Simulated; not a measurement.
# Run report: In27P26Se (charge +1), field-gradient calculation (part 3 of 3)

Continued. System: In27P26Se (defect cell, 54 atoms in the cell, total charge +1). Method: DFT, PBE, plane waves, PAW, spin-polarised; cutoff 420 eV, 2×2×2 k-mesh, Fermi–Dirac smearing of 0.01 eV, collinear spins. The structure derives from an entry of the Crystallography Open Database. Some settings of this run were made unusual or wrong on purpose.

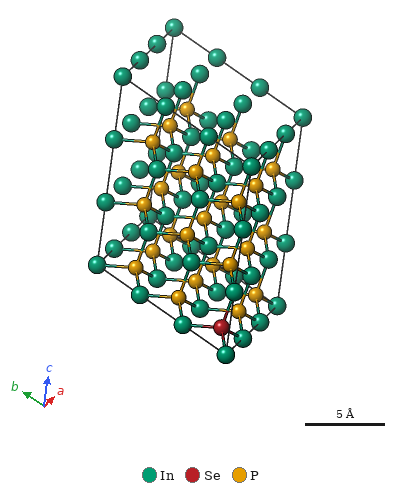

*The structure (ball-and-stick view of the cell of the calculation, seen at an oblique angle).*

## Output, continued
```
            electrostatic potential = -1495.264395 V   contact ρ = 16020.248401 e/Å³   contact ρ_s (e/Å³): all electrons -0.000013, valence -0.000012
  atom  47  P  V_zz =    +1.348047   η = 0.1691   by run symmetry: allowed
            electrostatic potential = -1495.264395 V   contact ρ = 16020.248401 e/Å³   contact ρ_s (e/Å³): all electrons -0.000013, valence -0.000012
  atom  48  P  V_zz =    -0.325871   η = 0.0000   by run symmetry: allowed
            electrostatic potential = -1495.402474 V   contact ρ = 16020.189655 e/Å³   contact ρ_s (e/Å³): all electrons -0.000003, valence -0.000003
  atom  49  P  V_zz =    +1.348047   η = 0.1691   by run symmetry: allowed
            electrostatic potential = -1495.264395 V   contact ρ = 16020.248401 e/Å³   contact ρ_s (e/Å³): all electrons -0.000013, valence -0.000012
  atom  50  P  V_zz =    -0.132368   η = 0.4213   by run symmetry: allowed
            electrostatic potential = -1495.441549 V   contact ρ = 16020.183784 e/Å³   contact ρ_s (e/Å³): all electrons -0.000003, valence -0.000003
  atom  51  P  V_zz =    -0.132368   η = 0.4213   by run symmetry: allowed
            electrostatic potential = -1495.441549 V   contact ρ = 16020.183784 e/Å³   contact ρ_s (e/Å³): all electrons -0.000003, valence -0.000003
  atom  52  P  V_zz =    -0.325871   η = 0.0000   by run symmetry: allowed
            electrostatic potential = -1495.402474 V   contact ρ = 16020.189655 e/Å³   contact ρ_s (e/Å³): all electrons -0.000003, valence -0.000003
  atom  53  P  V_zz =    -0.132368   η = 0.4213   by run symmetry: allowed
            electrostatic potential = -1495.441549 V   contact ρ = 16020.183784 e/Å³   contact ρ_s (e/Å³): all electrons -0.000003, valence -0.000003
  atom  54  P  V_zz =    -0.325871   η = 0.0000   by run symmetry: allowed
            electrostatic potential = -1495.402474 V   contact ρ = 16020.189655 e/Å³   contact ρ_s (e/Å³): all electrons -0.000003, valence -0.000003
--- Band table (eV; the first three rows and the last of 6) ---
  k-point 0 ↑: bands = ["-41.4853", "-41.4853", "-41.4853", "-41.4792", "-41.4792", "-8.4916", "-7.5859", "-7.5859", "-7.5859", "-7.5453", ... 93 levels left out ..., "-6.9186", "-6.9177", "-6.9177", "-6.9177", "-6.9061", "-6.9061", "-6.9061", "-6.9061", "-6.9061", "-6.9036", "-6.9036", "-6.9036", "-6.8950", "-6.8950", "-6.8950", "-6.8923", "-6.8923", "-6.8901", "-6.8901", "-6.8901", "-6.8869", "-6.8869", "-6.8869", "-6.8817", "-6.8817", "-6.8817", "-6.8751", "-6.8346", "-6.8346",
      "-6.8346", "-6.8342", "-6.8342", "-6.8227", "-6.8227", "-6.8156", "-6.8156", "-6.8156", "-6.2723", "-4.3076", "-3.3257", "-3.3257", "-3.3257", "-3.3025", "-3.3025", "-3.3025", "-3.2360", "-3.0402", "-2.9323", "-2.9323", "-2.9065", "-2.9065", "-2.9065", "-2.5641", "-2.2538", "-2.2538", "-2.2538", "-2.1728", "-2.1728", "-2.1728", "-2.1372", "-2.1372", "-2.1262", "-2.1262", "-2.1262", "1.0954", "1.0954", "1.0954", "1.5773", "1.6291",
      "1.6291", "1.6607", "1.6607", "1.6607", "1.6907", "1.6907", "1.6907", "2.2705", "2.2705", "2.2705", "2.2933", "2.5407", "2.5554", "2.5554", "2.5554", "2.6533", "2.6533", "2.6533", "2.6635", "2.6635", "2.6898", "3.3608", "3.3608", "3.3608", "3.6790", "3.6790", "3.7480", "3.7480", "3.7480", "3.7686", "3.7686", "3.7686", "3.7733", "4.6784", "4.6784", "4.6784", "5.1554", "5.1554", "5.1554", "5.2016",
      "5.2016", "5.2016", "5.2193", "5.2193", "5.2193", "5.3919", "5.3919", "5.3919", "5.4101", "5.4316", "5.4316", "5.4316", "5.4373", "5.4373", "5.4633", "5.4633", "5.4633", "6.0856", "6.0856", "6.0856", "6.2926", "6.2926", "6.2926", "6.2988", "6.2988", "6.3531", "6.3531", "6.3586", "6.3586", "6.3586", "6.3689", "6.3689", "6.3689", "7.0779", "7.0779", "7.0779", "7.6161", "8.3877", "8.6513", "8.6513",
      "8.6513", "8.7813", "8.7951", "8.7951", "8.7951", "9.1158", "9.1158", "9.1299", "9.1336", "9.1336", "9.1336", "9.6377", "9.6377", "9.6377", "9.6392", "9.6622", "9.6622", "9.7093", "9.7093", "9.7093", "9.7388", "9.7388", "9.7388", "9.9474", "9.9479", "9.9479", "9.9479", "9.9708", "9.9708", "11.1548", "11.1548", "11.1548", "11.8023", "11.8023", "11.8023", "11.8879", "11.8879", "11.9255", "11.9255", "11.9255",
      "11.9652", "11.9652", "11.9652", "12.0064", "12.0064", "12.0064", "12.0111", "12.0111", "12.0244", "12.0244", "12.0244"]
  k-point 1 ↑: bands = ["-41.4853", "-41.4853", "-41.4853", "-41.4792", "-41.4792", "-8.4915", "-7.5852", "-7.5852", "-7.5842", "-7.5446", ... 93 levels left out ..., "-6.9204", "-6.9204", "-6.9176", "-6.9168", "-6.9109", "-6.9068", "-6.9068", "-6.9060", "-6.9060", "-6.9053", "-6.9020", "-6.9020", "-6.8937", "-6.8937", "-6.8936", "-6.8906", "-6.8906", "-6.8893", "-6.8879", "-6.8879", "-6.8861", "-6.8861", "-6.8835", "-6.8835", "-6.8828", "-6.8813", "-6.8741", "-6.8345", "-6.8337",
      "-6.8337", "-6.8332", "-6.8332", "-6.8238", "-6.8238", "-6.8152", "-6.8146", "-6.8146", "-6.2696", "-4.0800", "-3.9802", "-3.4041", "-3.4041", "-3.3239", "-3.3239", "-3.2852", "-3.1409", "-2.8094", "-2.8094", "-2.7996", "-2.7945", "-2.7945", "-2.7019", "-2.4825", "-2.2956", "-2.2956", "-2.2528", "-2.2496", "-2.2496", "-2.2179", "-2.1968", "-2.1487", "-2.1487", "-2.1381", "-2.1381", "0.9727", "1.0713", "1.0713", "1.4435", "1.6014",
      "1.6126", "1.6126", "1.6193", "1.6750", "1.6750", "1.7178", "1.7362", "1.7362", "1.9506", "1.9506", "1.9700", "2.0132", "2.0272", "2.0272", "2.9197", "2.9197", "2.9603", "3.1729", "3.1729", "3.1993", "3.6057", "3.6637", "3.6637", "4.0266", "4.0266", "4.0325", "4.0494", "4.2183", "4.2183", "4.3231", "4.3231", "4.3358", "4.4921", "4.6549", "4.6549", "4.6862", "4.7533", "4.7533", "4.8431", "4.8431",
      "4.9095", "4.9201", "4.9572", "4.9880", "5.0186", "5.0186", "5.0275", "5.0520", "5.0520", "5.0872", "5.0939", "5.0939", "5.4661", "5.5317", "5.5317", "5.5947", "5.5947", "5.6393", "5.6393", "5.6506", "5.7791", "5.7862", "5.7945", "5.7945", "6.0151", "6.0151", "6.0888", "6.0890", "6.0890", "6.1051", "6.1327", "6.1327", "6.7147", "6.7147", "6.8308", "6.8308", "8.3878", "8.7728", "8.8953", "9.2128",
      "9.2128", "9.2281", "9.3686", "9.3930", "9.3930", "9.5897", "9.6433", "9.6650", "9.6650", "9.8195", "9.8195", "9.8250", "9.8461", "9.8461", "9.8840", "9.8840", "9.8913", "10.3099", "10.3970", "10.3970", "10.5197", "10.5425", "10.5425", "10.6330", "10.6883", "10.6883", "10.7458", "10.7458", "10.7720", "10.8435", "10.8546", "10.8546", "10.8798", "10.8798", "10.8809", "11.3189", "11.3189", "11.3468", "11.3565", "11.3565",
      "11.3997", "11.5056", "11.5425", "11.5425", "11.5536", "11.6525", "11.6525", "11.7286", "11.7304", "11.7304", "11.7418"]
  k-point 2 ↑: bands = ["-41.4853", "-41.4853", "-41.4853", "-41.4792", "-41.4792", "-8.4915", "-7.5845", "-7.5845", "-7.5845", "-7.5452", ... 93 levels left out ..., "-6.9210", "-6.9210", "-6.9186", "-6.9169", "-6.9098", "-6.9079", "-6.9072", "-6.9072", "-6.9041", "-6.9027", "-6.9027", "-6.9017", "-6.8955", "-6.8955", "-6.8936", "-6.8915", "-6.8900", "-6.8887", "-6.8858", "-6.8858", "-6.8857", "-6.8852", "-6.8852", "-6.8824", "-6.8816", "-6.8816", "-6.8743", "-6.8341", "-6.8335",
      "-6.8335", "-6.8332", "-6.8324", "-6.8245", "-6.8240", "-6.8152", "-6.8152", "-6.8132", "-6.2687", "-3.9999", "-3.8730", "-3.6355", "-3.6355", "-3.6033", "-3.3898", "-2.7265", "-2.7095", "-2.7095", "-2.6807", "-2.6807", "-2.6533", "-2.6346", "-2.6177", "-2.5983", "-2.5609", "-2.5609", "-2.5490", "-2.5490", "-2.5310", "-2.5154", "-2.0745", "-2.0018", "-1.9864", "-1.9674", "-1.9674", "0.9308", "1.0207", "1.0207", "1.4234", "1.4795",
      "1.5330", "1.5577", "1.5716", "1.5716", "1.6463", "1.6714", "1.6714", "1.6808", "2.0556", "2.0556", "2.0979", "2.2003", "2.2151", "2.2379", "2.2570", "2.2570", "3.4216", "3.4216", "3.4719", "3.5885", "3.7789", "3.9116", "3.9116", "4.2717", "4.2922", "4.2922", "4.2978", "4.3117", "4.3893", "4.3956", "4.3979", "4.3979", "4.4200", "4.4266", "4.4266", "4.4284", "4.6081", "4.6847", "4.6847", "4.8107",
      "4.8987", "4.8987", "4.9275", "4.9434", "4.9434", "4.9602", "4.9884", "5.0005", "5.1796", "5.2570", "5.2570", "5.3278", "5.3785", "5.3785", "5.4133", "5.4326", "5.4366", "5.4530", "5.4550", "5.4550", "5.5110", "5.5110", "5.6827", "5.6914", "5.7355", "5.7376", "5.7489", "5.7489", "6.2002", "6.2002", "6.2947", "6.2947", "6.6279", "6.6279", "6.6555", "6.6636", "8.7744", "9.1746", "9.1877", "9.4835",
      "9.6197", "9.6197", "9.6676", "9.6856", "9.6856", "9.7107", "9.7643", "9.7786", "9.7949", "9.7949", "9.8238", "9.8264", "10.2127", "10.2234", "10.2867", "10.2905", "10.2905", "10.3006", "10.4396", "10.4396", "10.5957", "10.6434", "10.6508", "10.6695", "10.6695", "10.6813", "10.6824", "10.7228", "10.7546", "10.7546", "10.7589", "10.8736", "10.8823", "10.8823", "10.8826", "10.8881", "10.9154", "10.9154", "11.4266", "11.4269",
      "11.4269", "11.4385", "11.4717", "11.4717", "11.4781", "11.4885", "11.5468", "11.5704", "11.5704", "11.5750", "11.8652"]
  k-point 2 ↓: bands = ["-41.4853", "-41.4853", "-41.4853", "-41.4792", "-41.4792", "-8.4915", "-7.5845", "-7.5845", "-7.5845", "-7.5452", ... 93 levels left out ..., "-6.9210", "-6.9210", "-6.9186", "-6.9169", "-6.9098", "-6.9079", "-6.9072", "-6.9072", "-6.9041", "-6.9027", "-6.9027", "-6.9017", "-6.8955", "-6.8955", "-6.8936", "-6.8915", "-6.8900", "-6.8887", "-6.8858", "-6.8858", "-6.8857", "-6.8852", "-6.8852", "-6.8824", "-6.8816", "-6.8816", "-6.8743", "-6.8341", "-6.8335",
      "-6.8335", "-6.8332", "-6.8324", "-6.8245", "-6.8240", "-6.8152", "-6.8152", "-6.8132", "-6.2687", "-3.9999", "-3.8730", "-3.6355", "-3.6355", "-3.6033", "-3.3898", "-2.7265", "-2.7095", "-2.7095", "-2.6807", "-2.6807", "-2.6533", "-2.6346", "-2.6177", "-2.5983", "-2.5609", "-2.5609", "-2.5490", "-2.5490", "-2.5310", "-2.5154", "-2.0745", "-2.0018", "-1.9864", "-1.9674", "-1.9674", "0.9308", "1.0207", "1.0207", "1.4234", "1.4795",
      "1.5330", "1.5577", "1.5716", "1.5716", "1.6463", "1.6714", "1.6714", "1.6808", "2.0556", "2.0556", "2.0979", "2.2003", "2.2151", "2.2379", "2.2570", "2.2570", "3.4216", "3.4216", "3.4719", "3.5885", "3.7789", "3.9116", "3.9116", "4.2717", "4.2922", "4.2922", "4.2978", "4.3117", "4.3893", "4.3957", "4.3979", "4.3979", "4.4200", "4.4266", "4.4266", "4.4284", "4.6081", "4.6847", "4.6847", "4.8108",
      "4.8987", "4.8987", "4.9275", "4.9434", "4.9434", "4.9602", "4.9884", "5.0005", "5.1796", "5.2570", "5.2570", "5.3278", "5.3785", "5.3785", "5.4133", "5.4326", "5.4366", "5.4530", "5.4550", "5.4550", "5.5110", "5.5110", "5.6827", "5.6914", "5.7355", "5.7376", "5.7489", "5.7489", "6.2002", "6.2002", "6.2947", "6.2947", "6.6279", "6.6279", "6.6555", "6.6637", "8.7744", "9.1747", "9.1877", "9.4835",
      "9.6197", "9.6197", "9.6676", "9.6856", "9.6856", "9.7107", "9.7643", "9.7786", "9.7949", "9.7949", "9.8238", "9.8264", "10.2127", "10.2234", "10.2867", "10.2906", "10.2906", "10.3006", "10.4396", "10.4396", "10.5957", "10.6434", "10.6508", "10.6695", "10.6695", "10.6813", "10.6824", "10.7228", "10.7546", "10.7546", "10.7589", "10.8736", "10.8823", "10.8823", "10.8826", "10.8881", "10.9154", "10.9154", "11.4266", "11.4269",
      "11.4269", "11.4385", "11.4717", "11.4717", "11.4781", "11.4885", "11.5468", "11.5704", "11.5704", "11.5750", "11.8652"]
--- Löwdin populations: 54 sites ---
  site symbol       q [e]    m [muB]
     0     In     12.6464     0.0000
     1     In     12.6464     0.0000
     2     In     12.6699     0.0000
     3     In     12.6464     0.0000
     4     In     12.6832     0.0000
     5     In     12.6832     0.0000
     6     In     12.6699     0.0000
     7     In     12.6832     0.0000
     8     In     12.6699     0.0000
     9     In     12.6464     0.0000
    10     In     12.6832     0.0000
    11     In     12.6832     0.0000
    12     In     12.6832     0.0000
    13     In     12.6836     0.0000
    14     In     12.6832     0.0000
    15     In     12.6832     0.0000
    16     In     12.6832     0.0000
    17     In     12.6791    -0.0000
    18     In     12.6699     0.0000
    19     In     12.6832     0.0000
    20     In     12.6699     0.0000
    21     In     12.6832     0.0000
    22     In     12.6832     0.0000
    23     In     12.6791    -0.0000
    24     In     12.6699     0.0000
    25     In     12.6791    -0.0000
    26     In     12.6791    -0.0000
    27     Se     16.0780    -0.0000
    28      P      5.2507    -0.0000
    29      P      5.2507    -0.0000
    30      P      5.2507    -0.0000
    31      P      5.2510    -0.0000
    32      P      5.2507    -0.0000
    33      P      5.2507    -0.0000
    34      P      5.2507    -0.0000
    35      P      5.2529     0.0000
    36      P      5.2507    -0.0000
    37      P      5.2510    -0.0000
    38      P      5.2507    -0.0000
    39      P      5.2510    -0.0000
    40      P      5.2510    -0.0000
    41      P      5.2524     0.0000
    42      P      5.2507    -0.0000
    43      P      5.2524     0.0000
    44      P      5.2524     0.0000
    45      P      5.2507    -0.0000
    46      P      5.2507    -0.0000
    47      P      5.2529     0.0000
    48      P      5.2507    -0.0000
    49      P      5.2524     0.0000
    50      P      5.2524     0.0000
    51      P      5.2529     0.0000
    52      P      5.2524     0.0000
    53      P      5.2529     0.0000
  spilling = 0.002381 (of n_electrons = 496.000000)
```

## Outcome

```tsv
quantity	value
outcome	converged
electrons treated	496
free energy	−176278.1096 eV
Fermi energy	7.352 eV
gap on the k-point mesh	0.54 eV
net moment of the cell	0.00 μB
integrated absolute moment	0.00 μB
pressure	3.86 GPa
field gradient V_zz (10²¹ V/m²)	In 10.73, In 10.73, In −1.20, In 10.73, In 0.66, In 0.66, In −1.20, In 0.66 (the first 8 of 54 sites)
largest force (length of the vector)	1.691 eV/Å
wall time	62 s (CPU time 3.8 min)
peak memory	5.7 GiB
```

## Notes

The input was spoiled on purpose: a spin that needn't suit the system (`magnetization`). It hardly changed the energy here: the run converged to that of the sound run within 1 meV per atom. Notes on the run: the field gradients leave out spin–orbit coupling; starting moments were lost or changed.
